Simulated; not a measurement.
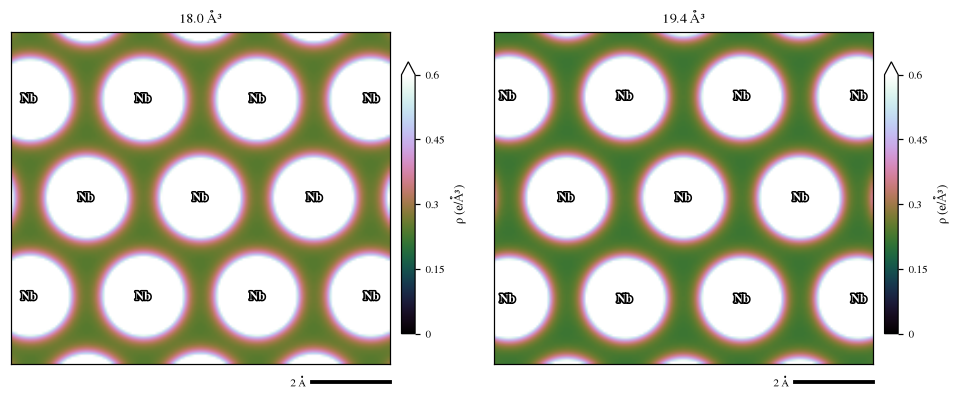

Nb. The valence electron density of cells scaled evenly to different volumes (given per atom above each panel), on the (010) plane of each (indices in the axes of the cell below), at one length scale and on one colour scale.

Computed without spin polarisation.

Method: DFT, PBE, PAW with the program's default frozen-core files, scalar-relativistic.

The density is the valence pseudo-density of a PAW calculation; it isn't the true density close to the nuclei.

The largest cell:

```yaml
crystal:
  lattice:
    - [0.00000, 2.13248, 2.13248]
    - [2.13248, 0.00000, 2.13248]
    - [2.13248, 2.13248, 0.00000]
  atoms:
    - { symbol: Nb, position: [0.00000, 0.00000, 0.00000] }
```

| volume (Å³/atom) | Nb–Nb contact in the plane (Å) | ρ at its midpoint (e/Å³) | pressure (GPa) | 
| --- | --- | --- | --- |
| 17.98 | 2.940 | 0.262 | 8.0 | 
| 18.92 | 2.991 | ? | ? | 
| 19.39 | 3.016 | 0.237 | −4.9 | 

> Estimate the missing row, and compare with the calculation.

Over the known rows ln ρ falls by 1.32 per Å of Nb–Nb distance (the line through the two), which gives 0.245 e/Å³ at 2.991 Å; the calculation gives 0.245 e/Å³. For the pressure, a straight line in volume between the neighbouring rows gives −0.6 GPa; the calculation gives −1.1, lower because pressure rises ever faster on compression.

Time and hardware: 3 timed runs behind this needed 2.2 to 4.6 s of wall time each, on one thread of Arm Neoverse V2. Launch command: `dft run input.yaml --threads 1 --pin off --max-ram 2048MiB --backend cpu --events-out ev --progress --plain --runs-dir out`. The hosts were shared, so the times are rough. The program was a development build.
